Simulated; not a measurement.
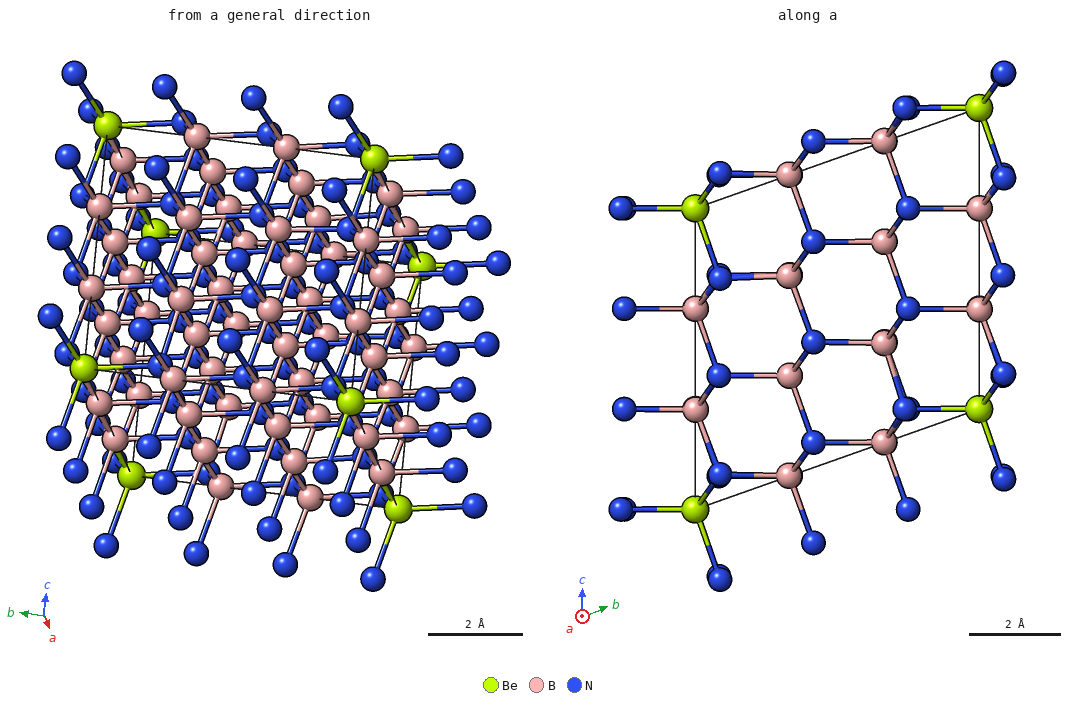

We look at a ball-and-stick model of the crystal from a general direction and along the a axis. The parallelepiped is the simulation cell. Some neighbours outside the box are added.

Cell parameters: a = 7.669 Å, b = 7.669 Å, c = 7.669 Å, α = 60.00°, β = 60.00°, γ = 60.00°.

Contacts drawn as bonds: B–N up to 1.80 Å, Be–N up to 2.17 Å (cut-off distances).

The composition is BeB$_{26}$N$_{27}$.

Question: To which lattice type does it belong?

Answer: Face-centred cubic.

Question: Give the coordination environment of Be.

Answer: Four N in a tetrahedral arrangement at about 1.6 Å.

Question: How many neighbours does B have, and of what kind?

Answer: Each B has four N in a tetrahedral arrangement at about 1.5 to 1.6 Å.

Question: Describe the connectivity.

Answer: The bonds build a three-dimensional framework.

The cell started as a structure as deposited in the Crystallography Open Database, repeated into a supercell with a point defect put in. The atoms were relaxed in a fixed cell with the program, DFT, PBE, plane-wave PAW, scalar-relativistic, frozen cores.

The run behind this (54 atoms in its input) needed 81 s of wall time on 4 threads of Arm Neoverse V1, with a peak memory of 1.6 GiB. The command was `dft run input.yaml --threads 4 --pin off --max-ram 8192MiB --backend cpu --events-out ev --progress --plain --runs-dir out`. The host was shared, and the program was a development build.
